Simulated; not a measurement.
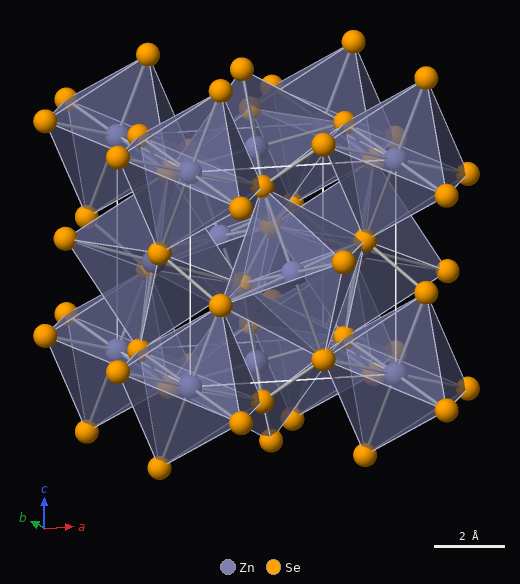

This is a crystal of ZnSe$_{2}$ (set up in Pa-3). Style: polyhedral. Shown: the cell of the calculation, slightly off an axis.

All numbers below come from DFT PBEsol, scalar-relativistic, plane waves, PAW. Settings: plane-wave cutoff 420 eV; k-point mesh 6 × 6 × 6; occupations gaussian; smearing width 0.02 eV; no spin polarisation.

Now this is done to it. Uniaxial strain along a, +3.0 %, is applied. The b and c axes and the atoms are relaxed.

Question: Predict the response.

Answer: The drawn cell changes as follows: a 6.239 → 6.426 Å (+3.0 %), b 6.239 → 6.177 Å (−1.0 %), c 6.239 → 6.178 Å (−1.0 %); the volume changes by +1.0 %. The largest moves relative to the cell, 0.008 Å, are those of Se atoms. Zn stays in place. Some distances before and after: Se–Zn 2.620 → 2.597 to 2.691 Å. The space group (tolerance 0.01 Å) goes from Pa-3 (No. 205) to Pbca (No. 61). Energy change: +2.9 meV per atom. Pressure: 0.0 GPa before, −0.5 GPa after. The principal stresses (compression positive) are −1.5 GPa along a and none across it. The gap on the k-mesh: 0.69 eV before, 0.57 eV after.

The changed structure in the same view:

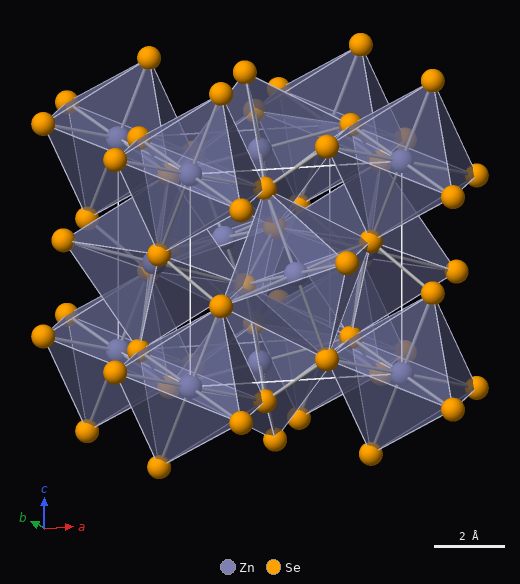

Wall times with 12 atoms in the input, where recorded: PBEsol single point, 15 s; PBEsol cell relaxation, 3.4 min. They ran on 2 threads of Arm Neoverse V2. Launch command: `dft run input.yaml --threads 2 --pin off --max-ram 5120MiB --backend cpu --events-out ev --progress --plain --runs-dir out`. This isn't a like-for-like benchmark. The hosts were shared, so the times are rough. The program was a development build.
